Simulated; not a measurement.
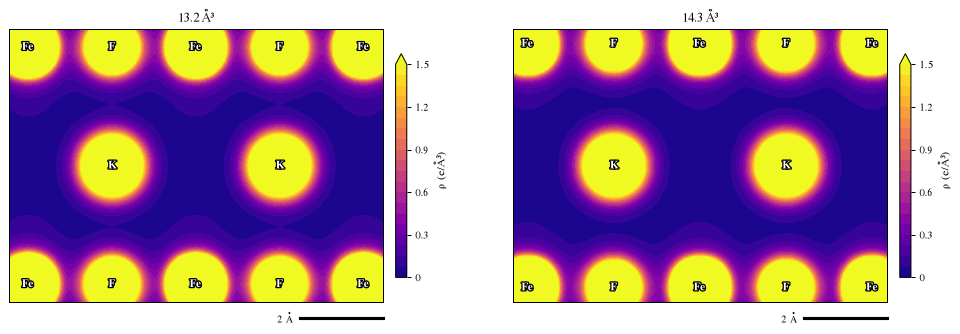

KFeF3. The valence electron density of cells scaled evenly to different volumes (given per atom above each panel), on the (110) plane of each (indices in the axes of the cell below), at one length scale and on one colour scale.

Spin-polarised.

All numbers below come from an electronic-structure code, Kohn-Sham DFT of a periodic cell, PBE, built-in PAW.

The largest cell:

```
Fe K F
1.0
     4.14708    0.00000    0.00000
     0.00000    4.14708    0.00000
     0.00000    0.00000    4.14708
Fe K F
1 1 3
Direct
  0.00000 0.00000 0.00000
  0.50000 0.50000 0.50000
  0.00000 0.00000 0.50000
  0.00000 0.50000 0.00000
  0.50000 0.00000 0.00000
```

| volume (Å³/atom) | Fe–F contact in the plane (Å) | ρ at its midpoint (e/Å³) | pressure (GPa) | largest moment (μB) | 
| --- | --- | --- | --- | --- |
| 13.15 | 2.018 | 0.470 | 7.8 | 3.37 | 
| 13.71 | 2.046 | ? | ? | ? | 
| 14.26 | 2.074 | 0.414 | 1.0 | 3.42 | 

Question: Estimate the missing row, and compare with the calculation.

Answer: Over the known rows ln ρ falls by 2.27 per Å of Fe–F distance (the line through the two), which gives 0.441 e/Å³ at 2.046 Å; the calculation gives 0.439 e/Å³. For the pressure, a straight line in volume between the neighbouring rows gives 4.4 GPa; the calculation gives 4.1. For the largest moment, a straight line in volume between the neighbouring rows gives 3.40 μB; the calculation gives 3.40.

Timing: 3 timed runs behind this (PBE single point; inputs of 5 atoms) needed 9.5 to 66 s of wall time each, on 2 threads of Arm Neoverse N1. Launch command: `dft run input.yaml --threads 2 --pin off --max-ram 5120MiB --backend cpu --events-out ev --progress --plain --runs-dir out`. The hosts were shared, and the program was a development build.
